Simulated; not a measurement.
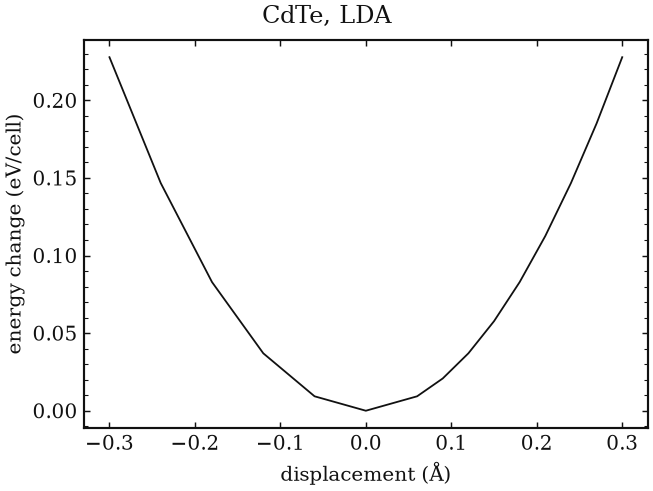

Plotted: energy change against displacement for CdTe, space group F-43m (No. 216).

The given structure:
```xyz
8
Lattice="6.4100 0.0000 0.0000 0.0000 -6.4100 0.0000 0.0000 0.0000 -6.4100" Properties=species:S:1:pos:R:3 pbc="T T T"
Cd    0.0000   -3.2050   -3.2050
Cd    3.2050    0.0000   -3.2050
Cd    3.2050   -3.2050    0.0000
Cd    0.0000    0.0000    0.0000
Te    4.8075   -4.8075   -4.8075
Te    1.6025   -1.6025   -4.8075
Te    1.6025   -4.8075   -1.6025
Te    4.8075   -1.6025   -1.6025
```

How it was computed, with an electronic-structure code: one atom of a crystal moved along a line, all else fixed, by plane-wave density functional theory with PAW datasets, free energies less that of the undisturbed cell; scalar-relativistic. Level: LDA, no spin polarisation.

wave cutoff 420 eV; k mesh 4×4×4; occupations Gaussian; smearing width 0.05 eV; k shift (0, 0, 0) (mesh steps); start as given; moved atom 1; direction (0, 0, 1) (Cartesian unit vector).

The points at displacement −0.24, −0.12, 0.06, 0.18 and 0.3 follow from computed ones by symmetry.

**Does the undistorted structure sit at the bottom of the curve?**

Yes: the energy rises on both sides of the starting structure, which is therefore a minimum along this path.

**What does the calculation give for the harmonic force constant k (E = k x²/2 near the start)?**

5.15 eV/Å².

Caveats: reference crystal is not relaxed.

Time and hardware: 10 of the runs behind this (LDA single point; inputs of 8 atoms) took 12 to 29 s of wall time each (median 20 s), on 2 threads of Arm Neoverse V1. Launch command: `dft run input.yaml --threads 2 --pin off --max-ram 5120MiB --backend cpu --events-out ev --progress --plain --runs-dir out`. The hosts were shared with other jobs. The program was a development build.
